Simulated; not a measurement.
# Calculations on ZrH$_{2}$

**1. Relaxation**

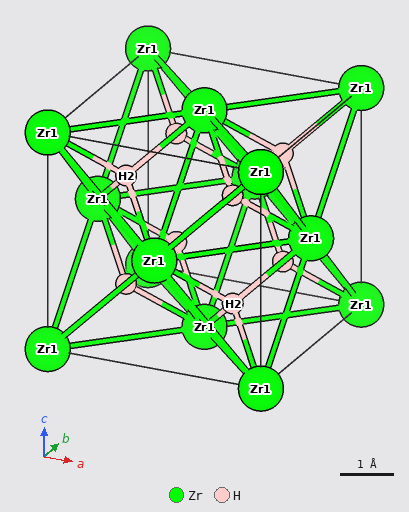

This is the input geometry for a relaxation of solid ZrH₂ (set up in Fm-3m). The picture is a ball-and-stick view of the conventional cell (4 times the calculation's cell), seen from a free direction. Lengths and directions refer to the drawn axes.

Case: relaxed at 50 GPa.

Theory: DFT PBE, scalar-relativistic, plane waves, PAW.

The input:
```yaml
crystal:
  lattice:
    - [0.0, 2.2328775878, 2.2328775878]
    - [2.2328775878, 0.0, 2.2328775878]
    - [2.2328775878, 2.2328775878, 0.0]
  atoms:
    - { symbol: Zr, position: [0.0, 0.0, 0.0] }
    - { symbol: H, position: [0.75, 0.75, 0.75] }
    - { symbol: H, position: [0.25, 0.25, 0.25] }
basis:
  ecutwfc: 420
kpoints:
  mp_grid: { grid: [16, 16, 16] }
hamiltonian:
  xc: pbe
scf:
  occupations: { method: gaussian, width: 0.1 }
output:
  forces: true
  stress: true
  eigenvalues: true
relax:
  adjacent_minimum: "off"
  f_tol: 0.008
  max_steps: 50
  cell: { stress_tol: 0.08, p_target: 50.0 }
```

**Predict the outcome.**

The atoms keep their places relative to the cell (all moves are under 0.005 Å). The drawn cell changes as follows: a = b = c 4.466 → 4.445 Å (−0.5 %); the volume changes by −1.4 %. Some distances before and after: Zr1–Zr1 3.158 → 3.143 Å, Zr1–H2 1.934 → 1.925 Å. The space group stays Fm-3m (No. 225). Over 2 accepted moves (4 points after the start) the energy rises by 30.8 meV per atom. With the target pressure of 50 GPa, the enthalpy E + pV changes by −1.4 meV per atom. All forces vanish by symmetry, so only the cell relaxes. Pressure: 45.76 GPa at the start and 49.99 GPa at the end. The line search rejected the trial step at point 1 of the run, counted from 0. At 1 point the geometry stayed and the basis and grid were re-selected for the new cell (energy shift of 0.2 meV per atom at most each time).

**2. Relaxation**

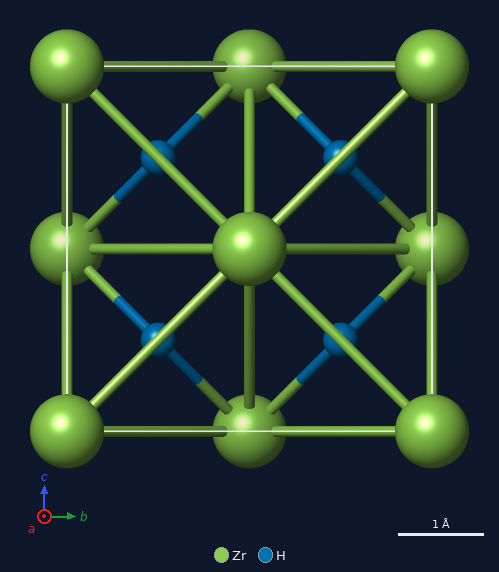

Starting structure of a crystal of ZrH2 (set up in Fm-3m). A ball-and-stick model of the conventional cell (4 times the calculation's cell), seen along the a axis. Lengths and directions refer to the drawn axes.

Case: relaxed at 90 GPa.

All numbers below come from an electronic-structure code, DFT PBE, scalar-relativistic, plane waves, PAW.

Input
```yaml
crystal:
  lattice:
    - [0.0, 2.1640053864, 2.1640053864]
    - [2.1640053864, 0.0, 2.1640053864]
    - [2.1640053864, 2.1640053864, 0.0]
  atoms:
    - { symbol: Zr, position: [0.0, 0.0, 0.0] }
    - { symbol: H, position: [0.75, 0.75, 0.75] }
    - { symbol: H, position: [0.25, 0.25, 0.25] }
basis:
  ecutwfc: 420
kpoints:
  mp_grid: { grid: [16, 16, 16] }
hamiltonian:
  xc: pbe
scf:
  occupations: { method: gaussian, width: 0.1 }
output:
  forces: true
  stress: true
  eigenvalues: true
relax:
  adjacent_minimum: "off"
  f_tol: 0.008
  max_steps: 50
  cell: { stress_tol: 0.08, p_target: 90.0 }
```

> What does the optimiser find from here?

Over 2 accepted moves (4 points after the start) the energy rises by 0.294 eV per cell of the calculation. With the target pressure of 90 GPa, the enthalpy E + pV changes by −21.0 meV per cell of the calculation. All forces vanish by symmetry, so only the cell relaxes. The pressure goes from 78.25 to 89.97 GPa. The line search rejected the trial step at point 1 of the run, counted from 0. The SCF was repeated once at an unchanged geometry on a basis and grid sized afresh for the cell, which shifted the energy by 1.1 meV per cell of the calculation at most. No atom moves by more than 0.005 Å relative to the cell. The drawn cell changes as follows: a = b = c 4.328 → 4.288 Å (−0.9 %); the volume changes by −2.8 %. Among the contacts that change: Zr1–Zr1 3.060 → 3.032 Å, Zr1–H2 1.874 → 1.857 Å. The space group stays Fm-3m (No. 225).

Step by step:

```json
{"step": "0", "E − E(0), meV/atom": "0.00", "pressure, GPa": "78.25", "volume, Å³/atom": "6.756", "note": ""}
{"step": "1", "E − E(0), meV/atom": "369.70", "pressure, GPa": "121.60", "volume, Å³/atom": "6.153", "note": "rejected"}
{"step": "2", "E − E(0), meV/atom": "90.87", "pressure, GPa": "89.19", "volume, Å³/atom": "6.581", "note": ""}
{"step": "3", "E − E(0), meV/atom": "97.63", "pressure, GPa": "90.00", "volume, Å³/atom": "6.569", "note": ""}
{"step": "4", "E − E(0), meV/atom": "98.01", "pressure, GPa": "89.97", "volume, Å³/atom": "6.569", "note": "same geometry, new basis"}
```

The end point in the same view:

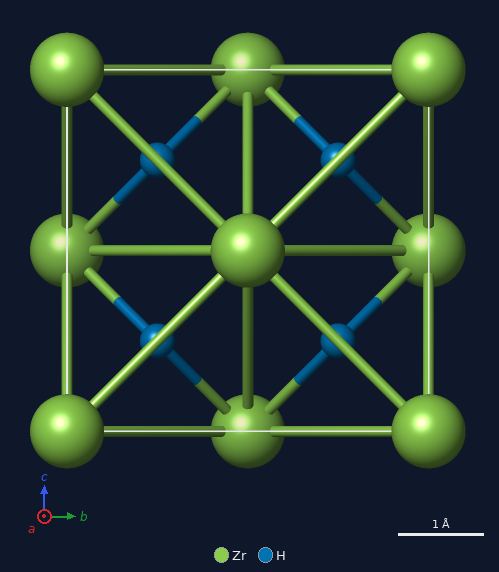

**3. Series**

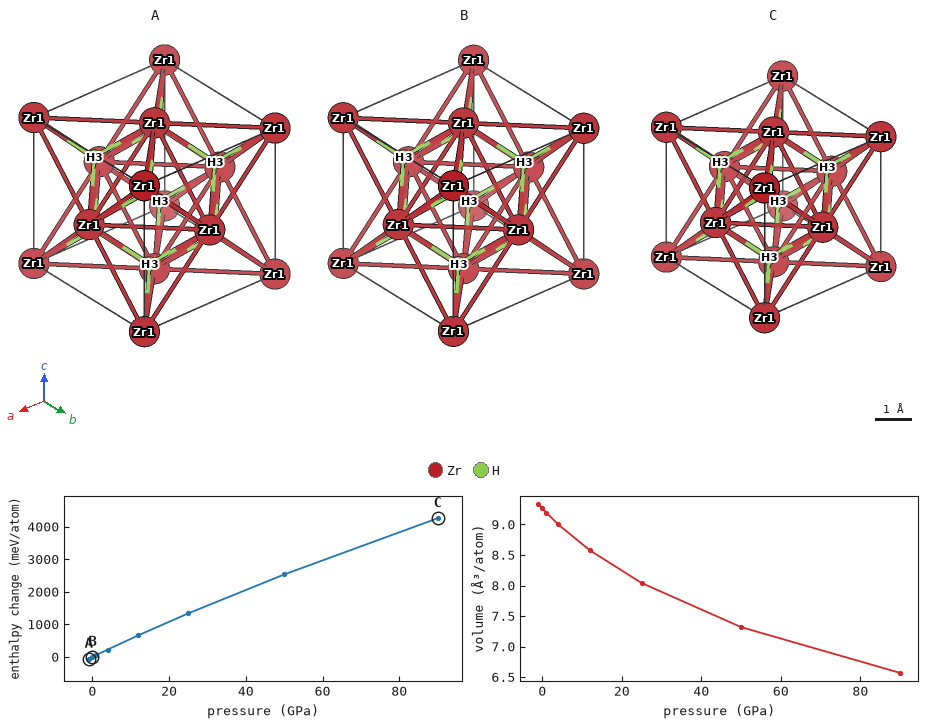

Members of a series of calculations on crystalline ZrH2 (set up in Fm-3m), marked on the first curve. The picture is a ball-and-stick view of the conventional cell (4 times the calculation's cell), seen from a free direction. Lengths and directions refer to the drawn axes.

Method: DFT PBE, scalar-relativistic, plane waves, PAW. (plane-wave cutoff 420 eV; k-point mesh 16 × 16 × 16; occupations gaussian; smearing width 0.1 eV; no spin polarisation)

### How does the crystal respond to pressure?

The structure is relaxed at several pressures. A (pressure −1.0 GPa): enthalpy change −58.0 meV/atom, volume 9.33 Å³ per atom. B (pressure 0.0 GPa): enthalpy change 0.0 meV/atom, volume 9.26 Å³ per atom. C (pressure 90.0 GPa): enthalpy change 4260 meV/atom, volume 6.57 Å³ per atom. The rest compares A with C. The drawn cell changes as follows: a = b = c 4.820 → 4.288 Å (−11.0 %); the volume changes by −29.6 %. Near-neighbour distances before and after: Zr–Zr 3.408 → 3.032 Å, H–Zr 2.087 → 1.857 Å.

Run times: 8 of the runs behind this (inputs of 3 atoms) took 4.5 to 18 s of wall time each (median 8.8 s), on one thread (processor not recorded). Of these: PBE cell relaxation, 18 s. The program was a development build.
